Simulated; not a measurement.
**What a change does: single-point calculation on AlGaAs2**

System: AlGaAs2 (P1, 12 atoms in the cell).
Method of run A: DFT PBEsol, scalar-relativistic, plane waves, PAW, no spin polarisation.

The structure derives from a Materials Project entry. Text and figures count atoms from 1; the logs count them from 0 in places.

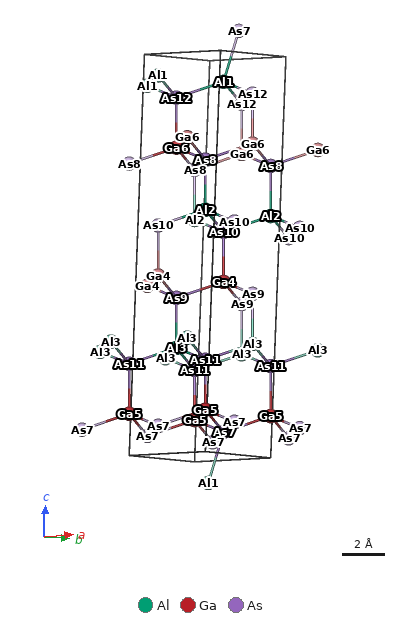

**Figure 1.** The structure (ball-and-stick view of the cell of the calculation, seen at an oblique angle; neighbours outside the cell are drawn fainter; atoms are numbered from 1 in the order of the input). An atom can appear more than once, as a periodic image. Near neighbours in the periodic cell (some may lie outside the picture): Al has 4 As at 2.45 to 2.59 Å; Ga has 4 As at 2.45 to 2.46 Å; As has 1 Al at 2.46 to 2.59 Å and 3 Ga at 2.46 Å; As has 3 Al at 2.45 Å and 1 Ga at 2.45 Å.

**Input, run A**
```yaml
crystal:
  lattice:
    - [-4.0085388377, 0.0, 0.0]
    - [-2.0042694188, -3.4714964655, 0.0]
    - [-0.8017077675, 0.0, 19.6329262659]
  atoms:
    - { symbol: Al, position: [0.4791856575, 0.6666666667, 0.9374050459] }
    - { symbol: Al, position: [0.8791856575, 1.0, 0.6040717125] }
    - { symbol: Al, position: [0.2791856575, 0.3333333333, 0.2707383792] }
    - { symbol: Ga, position: [0.5791131957, 0.6666666667, 0.4377673549] }
    - { symbol: Ga, position: [0.9791131957, 1.0, 0.1044340216] }
    - { symbol: Ga, position: [0.1791131957, 0.3333333333, 0.7711006882] }
    - { symbol: As, position: [0.6541398199, 0.6666666667, 0.0626342341] }
    - { symbol: As, position: [0.8541398199, 0.0, 0.7293009007] }
    - { symbol: As, position: [0.2541398199, 0.3333333333, 0.3959675674] }
    - { symbol: As, position: [0.554121127, 0.6666666667, 0.5627276985] }
    - { symbol: As, position: [0.954121127, 0.0, 0.2293943651] }
    - { symbol: As, position: [0.154121127, 0.3333333333, 0.8960610318] }
basis:
  ecutwfc: 420
kpoints:
  mp_grid: { grid: [8, 8, 2] }
hamiltonian:
  xc: pbesol
scf:
  occupations: { method: gaussian, width: 0.05 }
output:
  forces: true
  stress: true
  eigenvalues: true
```

Command:
```bash
dft run input.yaml --threads 2 --pin off --max-ram 5120MiB --backend cpu --events-out ev --progress --plain --runs-dir out
```

Hardware: 2 threads of Intel Xeon (Granite Rapids), 32 GiB of memory available, shared host.

**Output, shortened to warnings, some set-up lines, iterations and results (run A)**
```
Basis set: ecut = 420 eV, 5379 PW (Γ), exchange–correlation on 54×54×270 points (8 copies of the dense FFT grid, shifted against one another)
Symmetry: 1 space group operations
k-points: 68 of 128 (time reversal used)
Initial density: superposition of atomic densities (neutral atoms: chi_scale 0, normalization atom), corrected by the library's trained network
[...]
SCF iter   1: F=—  HF=-41685.638773 eV  |F-HF|=—  |Δ(HF+E_count)|=         —  Δρ=2.92e-3  dr2=4.49e-2  ethr=1.77e-3  ⟨swp⟩=6.3  Hψ=21483  notcnv=0  defer=47
SCF iter   2: F=—  HF=-41685.623300 eV  |F-HF|=—  |Δ(HF+E_count)|=   1.55e-2  Δρ=1.63e-3  dr2=1.18e-2  ethr=3.25e-5  ⟨swp⟩=2.8  Hψ=11283  notcnv=0  defer=244
SCF iter   3: F=—  HF=-41685.621705 eV  |F-HF|=—  |Δ(HF+E_count)|=   1.60e-3  Δρ=5.80e-4  dr2=1.94e-3  ethr=8.58e-6  ⟨swp⟩=2.0  Hψ=7835  notcnv=0  defer=80
SCF iter   4: F=—  HF=-41685.621539 eV  |F-HF|=—  |Δ(HF+E_count)|=   1.66e-4  Δρ=2.25e-4  dr2=3.62e-4  ethr=1.41e-6  ⟨swp⟩=2.0  Hψ=7835  notcnv=0  defer=80
SCF iter   5: F=—  HF=-41685.621544 eV  |F-HF|=—  |Δ(HF+E_count)|=   4.64e-6  Δρ=1.06e-4  dr2=3.30e-5  ethr=2.62e-7  ⟨swp⟩=2.0  Hψ=7835  notcnv=0  defer=80
SCF iter   6: F=—  HF=-41685.621662 eV  |F-HF|=—  |Δ(HF+E_count)|=   1.18e-4  Δρ=2.82e-5  dr2=8.45e-6  ethr=2.39e-8  ⟨swp⟩=2.0  Hψ=8239  notcnv=0  defer=127
SCF iter   7: F=—  HF=-41685.621661 eV  |F-HF|=—  |Δ(HF+E_count)|=   6.57e-8  Δρ=1.28e-5  dr2=5.35e-7  ethr=6.13e-9  ⟨swp⟩=2.0  Hψ=9399  notcnv=0  defer=127
SCF iter   8: F=-41685.621662 eV  HF=-41685.621662 eV  |F-HF|=2.33e-8  |Δ(HF+E_count)|=   3.25e-7  Δρ=3.61e-6  dr2=3.72e-8  ethr=7.25e-11  ⟨swp⟩=9.3  Hψ=22817  notcnv=0
SCF 1 converged in 8 iterations: F = -41685.621662 eV  dr2 = 3.72e-8
SCF converged after 8 iterations
Free energy (F): -41685.621662 eV
Harris-Foulkes:  -41685.621662 eV  (|F-HF|=2.33e-8)
Internal energy: -41685.621662 eV  (E = F + TS)
E sigma→0 (E₀):  -41685.621662 eV
Fermi energy:    7.573408 eV
--- Per-component energies (eV) ---
  E_band       = -1782.320685
  E_kinetic    = 1036.811288
  E_local      = -19203.303485  (includes V_loc(G=0)·N_el)
  E_nonlocal   = -2699.579353
  E_hartree    = 9841.265365
  E_xc         = -794.947990
  E_vxc        = -736.357312  (∫ρ·V_xc dr)
  E_paw        = -17973.249608  (= ΣΔE_a)
  E_vpaw       = 137.588550  (= ΣTr[D̂ρ^β])
  E_aug_tail   = -0.000360  (compensation charges beyond the density's cutoff)
  E_ewald      = -11901.062441
  E_core_change = 8.444923  (= ΣΔE_core)
  E_smearing   = -0.000000  (= −TS)
  E_closure    = -0.000000  (closes the sum)
  Σ components = -41685.621662   (vs F -41685.621662, Δ=0.00e0)
--- Forces (eV/Å), atoms counted from 1 ---
  atom   1  Al    -0.54407034    -0.02700589     0.45456911
  atom   2  Al    -0.01670394     0.00318266    -0.02239051
  atom   3  Al    -0.03136249    -0.00178172    -0.01403054
  atom   4  Ga    -0.00971616     0.00053710    -0.01458034
  atom   5  Ga    -0.16903315    -0.07914332     0.10046832
  atom   6  Ga    -0.07320968     0.02894540    -0.04035892
  atom   7  As     0.68002388     0.02116027    -0.52272716
  atom   8  As    -0.01206003     0.00052833     0.00723154
  atom   9  As     0.02065829     0.00002287     0.01429828
  atom  10  As     0.00516007    -0.00009821     0.02244216
  atom  11  As     0.12094846     0.00251468     0.04791048
  atom  12  As     0.02936976     0.05113952    -0.03285523
  max |Σ_I F_I| component: 2.28e-5 eV/Å
--- Stress (GPa, compression-positive) ---
       -0.395985      -0.135384       1.275527
       -0.135386       0.013884      -0.219910
        1.275526      -0.219904      -0.296602
  P = ⅓ Tr σ = -0.2262 GPa (-2.262 kbar)
```

The input of run B differs as follows (lines with − go, lines with + come):
```diff
+  symmetry: { detect: false }
-  ecutwfc: 420
+  ecutwfc: "200 eV"
```

What does this change do to the results?

The free energy of run B is 4443.1 meV per atom higher, which measures how much it depends on this numerical setting. The gap on the mesh goes from 0.57 to 0.37 eV. The pressure goes from −0.23 to 0.06 GPa. The largest force goes from 0.858 to 0.797 eV/Å. More plane waves can only lower the energy of a fixed Hamiltonian, so the higher cutoff gives the lower value. The SCF takes 9 iterations against 8. The plane waves at Γ go from 5379 to 1761. On the same kind of shared host run B took about 0.39 times as long.

**Output, shortened to warnings, some set-up lines, iterations and results (run B)**
```
Warning: basis.ecutwfc = 200 eV is below the records' recommended 420 eV, and the density's cutoff is lower with it unless basis.ecutrho_ratio is high enough to keep the records' density cutoff: compare with a run at a higher cutoff
Basis set: ecut = 200 eV, 1761 PW (Γ), exchange–correlation on 40×40×192 points (8 copies of the dense FFT grid, shifted against one another)
Symmetry: 1 space group operations
k-points: 68 of 128 (time reversal used)
Initial density: superposition of atomic densities (neutral atoms: chi_scale 0, normalization atom), corrected by the library's trained network
[...]
SCF iter   1: F=—  HF=-41645.303346 eV  |F-HF|=—  |Δ(HF+E_count)|=         —  Δρ=3.60e-2  dr2=1.59e0  ethr=1.77e-3  ⟨swp⟩=6.2  Hψ=19606  notcnv=0  defer=34
SCF iter   2: F=—  HF=-41633.094722 eV  |F-HF|=—  |Δ(HF+E_count)|=    1.22e1  Δρ=1.10e-2  dr2=3.79e-1  ethr=1.15e-3  ⟨swp⟩=3.0  Hψ=14176  notcnv=0  defer=462
SCF iter   3: F=—  HF=-41632.380801 eV  |F-HF|=—  |Δ(HF+E_count)|=   7.14e-1  Δρ=8.38e-3  dr2=1.50e-1  ethr=2.74e-4  ⟨swp⟩=2.1  Hψ=10382  notcnv=0  defer=258
SCF iter   4: F=—  HF=-41632.308524 eV  |F-HF|=—  |Δ(HF+E_count)|=   7.23e-2  Δρ=1.66e-3  dr2=7.90e-3  ethr=1.09e-4  ⟨swp⟩=2.0  Hψ=7226  notcnv=0  defer=258
SCF iter   5: F=—  HF=-41632.304466 eV  |F-HF|=—  |Δ(HF+E_count)|=   4.06e-3  Δρ=4.18e-4  dr2=4.61e-4  ethr=5.72e-6  ⟨swp⟩=2.0  Hψ=8153  notcnv=0  defer=258
SCF iter   6: F=—  HF=-41632.304474 eV  |F-HF|=—  |Δ(HF+E_count)|=   7.77e-6  Δρ=1.25e-4  dr2=3.23e-4  ethr=3.34e-7  ⟨swp⟩=2.0  Hψ=7851  notcnv=0  defer=258
SCF iter   7: F=—  HF=-41632.304444 eV  |F-HF|=—  |Δ(HF+E_count)|=   2.94e-5  Δρ=6.19e-5  dr2=1.76e-5  ethr=2.34e-7  ⟨swp⟩=1.9  Hψ=5883  notcnv=0  defer=257
SCF iter   8: F=—  HF=-41632.304819 eV  |F-HF|=—  |Δ(HF+E_count)|=   3.74e-4  Δρ=1.56e-5  dr2=7.11e-7  ethr=1.27e-8  ⟨swp⟩=2.0  Hψ=6790  notcnv=0  defer=257
SCF iter   9: F=-41632.304819 eV  HF=-41632.304819 eV  |F-HF|=3.62e-9  |Δ(HF+E_count)|=   1.82e-7  Δρ=3.89e-6  dr2=7.31e-8  ethr=7.25e-11  ⟨swp⟩=9.8  Hψ=19862  notcnv=0
SCF 1 converged in 9 iterations: F = -41632.304819 eV  dr2 = 7.31e-8
SCF converged after 9 iterations
Free energy (F): -41632.304819 eV
Harris-Foulkes:  -41632.304819 eV  (|F-HF|=3.62e-9)
Internal energy: -41632.304819 eV  (E = F + TS)
E sigma→0 (E₀):  -41632.304819 eV
Fermi energy:    7.326968 eV
--- Per-component energies (eV) ---
  E_band       = -2141.760849
  E_kinetic    = 1091.085328
  E_local      = -19260.725816  (includes V_loc(G=0)·N_el)
  E_nonlocal   = -2329.393631
  E_hartree    = 9890.184425
  E_xc         = -803.379595
  E_vxc        = -746.082726  (∫ρ·V_xc dr)
  E_paw        = -18327.298553  (= ΣΔE_a)
  E_vpaw       = -676.853694  (= ΣTr[D̂ρ^β])
  E_aug_tail   = -0.159459  (compensation charges beyond the density's cutoff)
  E_ewald      = -11901.062441
  E_core_change = 8.444923  (= ΣΔE_core)
  E_smearing   = -0.000000  (= −TS)
  E_closure    = -0.000000  (closes the sum)
  Σ components = -41632.304819   (vs F -41632.304819, Δ=0.00e0)
--- Forces (eV/Å), atoms counted from 1 ---
  atom   1  Al    -0.52286565    -0.02775922     0.47121531
  atom   2  Al    -0.01663395     0.00326165    -0.05892952
  atom   3  Al    -0.02935608    -0.00097632    -0.04868168
  atom   4  Ga    -0.01031831     0.00277265     0.00676712
  atom   5  Ga    -0.16560762    -0.07132198     0.16580266
  atom   6  Ga    -0.06930459     0.02818431    -0.00441583
  atom   7  As     0.65132222     0.00352108    -0.45869151
  atom   8  As    -0.01344206     0.00474180     0.20548131
  atom   9  As     0.02013539    -0.00031508     0.20146361
  atom  10  As     0.00616647    -0.00214752    -0.15003233
  atom  11  As     0.11865425    -0.00301952    -0.13289520
  atom  12  As     0.03121941     0.06307697    -0.19741645
  max |Σ_I F_I| component: 3.33e-4 eV/Å
--- Stress (GPa, compression-positive) ---
        0.121294      -0.102185       1.273275
       -0.102186       0.553837      -0.278665
        1.273274      -0.278660      -0.502137
  P = ⅓ Tr σ = 0.0577 GPa (0.577 kbar)
```

**The two runs side by side**

| quantity | run A | run B |
| --- | --- | --- |
| outcome | converged | converged |
| free energy per atom (eV) | −3473.8018 | −3469.3587 |
| gap on the mesh (eV) | 0.57 | 0.37 |
| pressure (GPa) | −0.23 | 0.06 |
| largest force (eV/Å) | 0.858 | 0.797 |
| SCF iterations | 8 | 9 |
| irreducible k-points | 68 | 68 |
| plane waves at Γ | 5379 | 1761 |
| wall time (shared host) | 32 s | 12 s |

For run B: These settings are looser than, or depart from, a standard set-up, so the numbers are not reference values for this system. Warnings: the cutoff is below the recommended one. The mesh needn't hold the band edges, so the true gap of this method can differ.
